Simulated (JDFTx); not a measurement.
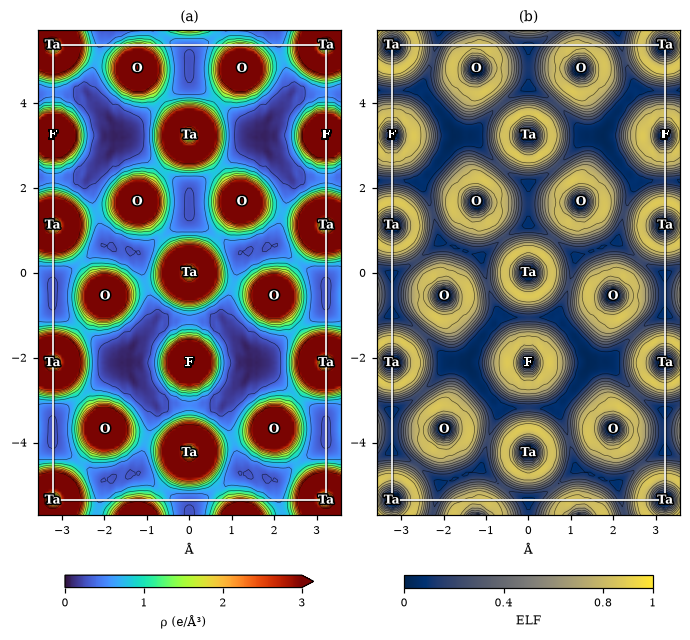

Figure. Ta3O7F. (a) valence electron density; (b) electron localisation function on the (001) plane of the conventional cell.

Space group Cmmm; a structure from a database of computed crystals, not necessarily the ambient phase; computed pressure about −3 GPa in this cell.

Computed with JDFTx 1.7.0 (patched build), Kohn-Sham DFT of a periodic cell, PBEsol, PseudoDojo-SR-PBEsol-0.4.1-standard.

The density is the valence pseudo-density of a pseudopotential calculation; it isn't the true density close to the nuclei.

```
Ta F O
1.0
     6.44758    0.00000    0.00000
     0.00000   10.72911    0.00000
     0.00000    0.00000    3.84793
Ta F O
6 2 14
Direct
  0.00000 0.69783 0.00000
  0.50000 0.19783 0.00000
  0.00000 0.30217 0.00000
  0.50000 0.80217 0.00000
  0.00000 0.00000 0.00000
  0.50000 0.50000 0.00000
  0.00000 0.50000 0.00000
  0.50000 0.00000 0.00000
  0.30877 0.35362 0.00000
  0.80877 0.85362 0.00000
  0.30877 0.64638 0.00000
  0.80877 0.14638 0.00000
  0.00000 0.68490 0.50000
  0.50000 0.18490 0.50000
  0.00000 0.31510 0.50000
  0.50000 0.81510 0.50000
  0.00000 0.00000 0.50000
  0.50000 0.50000 0.50000
  0.19123 0.14638 0.00000
  0.69123 0.64638 0.00000
  0.19123 0.85362 0.00000
  0.69123 0.35362 0.00000
```

Question: Interpret the plot.

Answer: The plane passes through Ta, F and O nuclei. Ta–F (2.12 Å): ρ at the midpoint is about 0.53 e/Å³; the ELF is about 0.10 at the midpoint; no shared electron pair shows on this line. Ta–O (2.00 Å): ρ is about 0.85 e/Å³ halfway; the ELF peaks at about 0.85 in the valence shell of O, 0.5 Å from its nucleus, and drops to about 0.20 between the two atoms; no shared electron pair shows on this line. Ta–O (2.07 Å): ρ is about 0.71 e/Å³ halfway; the ELF peaks at about 0.85 in the valence shell of O, 0.6 Å from its nucleus, and drops to about 0.20 between the two atoms: no shared electron pair shows on this line. Between the atoms the lowest density in this plane is 0.06 e/Å³. The features right at Ta lie inside the core regions, where the map follows smoothed inner orbitals and isn't to be read closely.

The PBEsol single point behind this (11 atoms in its input) took 19 min of wall time on one thread of Intel Xeon Platinum 8488C (Sapphire Rapids). Launch command: `jdftx -c 1 -i Ta3O7F.in -o Ta3O7F.out`. The host was shared, so the time is rough.
